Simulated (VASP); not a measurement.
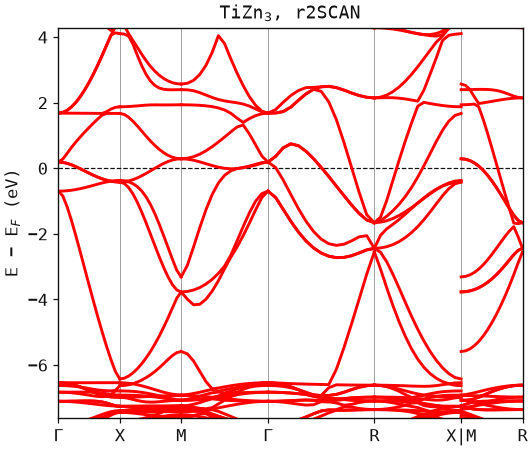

Band structure. Energies are counted from the Fermi level.

Question: Which Bravais lattice do the labels of the path belong to?

Answer: A simple cubic lattice: the path Γ–X–M–Γ–R–X|M–R runs through the special points of its Brillouin zone.

Calculation on TiZn$_{3}$, space group Pm-3m, 4 atoms in the cell; cubic a = 3.881 Å.

Method: r2SCAN, VASP PAW PBE potentials, release 64 (Zn, Ti_sv), no spin polarisation, no spin-orbit coupling, 5×5×5 k mesh, 520 eV cutoff, Fermi-Dirac smearing of 0.05 eV (VASP).

Question: Metal, semiconductor or insulator?

Answer: A metal: 4 bands cross the Fermi level along this path.

Question: On which lines of the path do bands cross the Fermi level?

Answer: Bands cross the Fermi level on every line of the path.

Question: Which levels at M lie nearest to the Fermi level?

Answer: At M the nearest levels lie 3.31 eV below and 0.29 eV above the Fermi level.

The PAW data sets were made with another functional. The k mesh is thin for a metal, so its Fermi level is uncertain by some hundredths of an eV. The cell comes from a database of computed structures, and whether it is the stable form of this composition wasn't checked.

The r2SCAN band structure behind this (4 atoms in its input) took 4.2 min of wall time on one MPI rank of Intel Xeon Platinum 8488C (Sapphire Rapids). The command was `mpirun -np 1 vasp_std > vasp.out`. The host was shared, so the time is rough.
